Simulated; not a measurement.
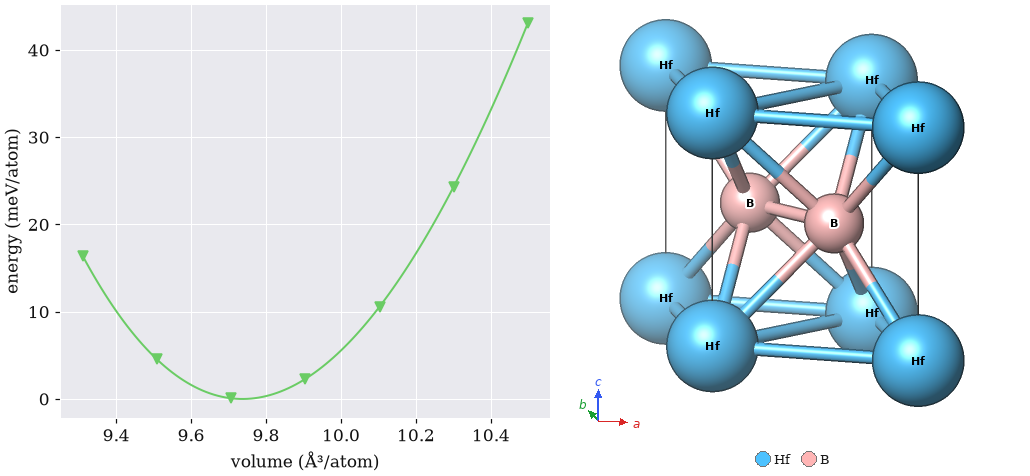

The figure shows the energy against volume for HfB₂, space group P6/mmm (No. 191). The conventional cell is drawn beside the plot.

Structure:
```yaml
crystal:
  lattice:
    - [3.14000, 0.00000, 0.00000]
    - [-1.57000, 2.71932, 0.00000]
    - [0.00000, 0.00000, 3.48000]
  atoms:
    - { symbol: Hf, position: [0.00000, 0.00000, 0.00000] }
    - { symbol: B, position: [0.66667, 0.33333, 0.50000] }
    - { symbol: B, position: [0.33333, 0.66667, 0.50000] }
```

Computed with an electronic-structure code: plane-wave DFT, no spin polarisation; energies at scaled volumes of the given cell, shape and fractions fixed, counted from the fit's minimum, third-order Birch-Murnaghan fit. Level: PBEsol.

k mesh 10×10×8; occupations Fermi–Dirac; smearing width 0.05 eV; potentials built-in PAW; wave cutoff 420 eV; density cutoff 1680 eV.

This calculation gives: equilibrium volume 9.74 Å³/atom and bulk modulus 262 GPa.

Now the level changes from PBEsol to LDA. How do these quantities change?

The equilibrium volume falls from 9.74 to 9.52 Å³/atom (−2.3 %) and the bulk modulus rises from 262 to 275 GPa (+5.0 %).

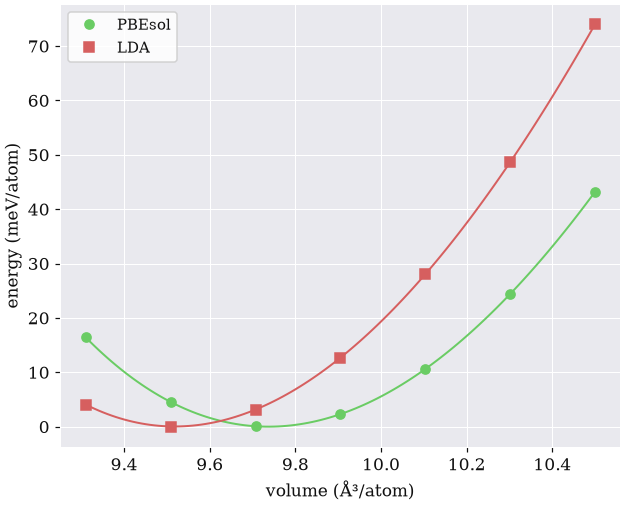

The two results together.

For both, limits of the calculation: the atomic fractions, and in a volume scan the shape, are frozen while scaling, which makes layered, chain and framework solids too stiff.

V0 and the bulk modulus come from third-order Birch–Murnaghan fits.

Wall-clock times with 3 atoms in the input: PBEsol single point (7 runs), 0.52 to 0.65 s each; LDA single point (7 runs), 0.49 to 0.63 s each; PBEsol equation of state, 3.9 s; LDA equation of state, 4 s. They ran on 2 threads of AMD EPYC 9R45 (Zen 5). This isn't a like-for-like benchmark. The hosts were shared, and the program was a development build.
